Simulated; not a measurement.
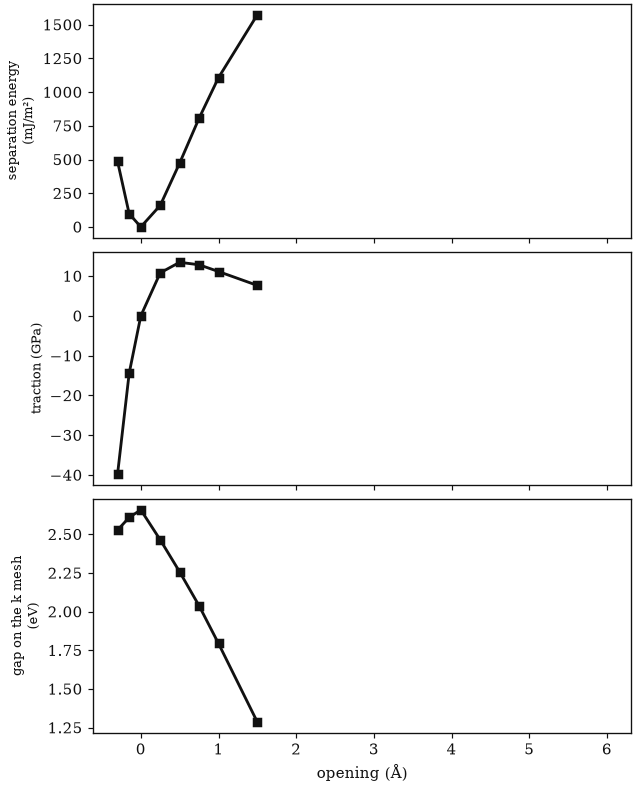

The picture above shows the separation energy, traction and gap on the k mesh against opening for BaTiO₃, space group Amm2 (No. 38).

The given structure:
```xyz
15
Lattice="0.0000 2.8580 -2.8742 -3.9633 0.0000 0.0000 0.0000 8.5739 8.6225" Properties=species:S:1:pos:R:3 pbc="T T T"
Ba    0.0000   10.7194    5.0793
Ba    0.0000    5.0035   -0.6690
Ba    0.0000    7.8614    2.2051
Ti   -1.9817    2.1455   -0.5796
Ti   -1.9817    5.0035    2.2946
Ti   -1.9817    7.8614    5.1687
O    -3.9633    2.1455   -0.7729
O    -3.9633    5.0035    2.1013
O    -3.9633    7.8614    4.9754
O    -1.9817    0.7563    0.6456
O    -1.9817    3.6143    3.5198
O    -1.9817    6.4722    6.3939
O    -1.9817    3.5347    0.6456
O    -1.9817    6.3927    3.5198
O    -1.9817    9.2506    6.3939
```

Method: rigid opening of a crystal across a plane by lengthening cell vector c along the normal, one cut a cell, unrelaxed, by plane-wave density functional theory with PAW datasets, free energies less that of the undisturbed cell; scalar-relativistic. Level: r2SCAN, no spin polarisation.

- wave cutoff: 500 eV
- k mesh: 6×6×2
- occupations: Gaussian
- smearing width: 0.05 eV
- k shift: (0, 0, 0) (mesh steps)
- start: relaxed
- height of the cut: 0 (fraction of cell vector c)

The points at opening 2.00 Å, 3.00 Å, 4.50 Å and 6.00 Å are left out of the plot. What values does the calculation give there?

```json
{"opening (Å)": "2.00", "separation energy (mJ/m²)": "1889.2", "traction (GPa)": "5.15", "gap on the k mesh (eV)": "0.796"}
{"opening (Å)": "3.00", "separation energy (mJ/m²)": "2254.4", "traction (GPa)": "2.51", "gap on the k mesh (eV)": "0.077"}
{"opening (Å)": "4.50", "separation energy (mJ/m²)": "2494.9", "traction (GPa)": "1.03", "gap on the k mesh (eV)": "0.000"}
{"opening (Å)": "6.00", "separation energy (mJ/m²)": "2612.7", "traction (GPa)": "0.60", "gap on the k mesh (eV)": "0.000"}
```

Limits of the calculation: gap closes along the scan on a mesh chosen for the insulator; no spin polarisation, a magnetic state may lie lower.

Cost: 12 of the runs behind this (r2SCAN single point; inputs of 15 atoms) took 39 to 94 s of wall time each (median 47 s), on 2 threads of Intel Xeon at 2.7 GHz. Launch command: `dft run input.yaml --threads 2 --pin off --max-ram 5120MiB --backend cpu --events-out ev --progress --plain --runs-dir out`. The hosts were shared with other jobs. The program was a development build.
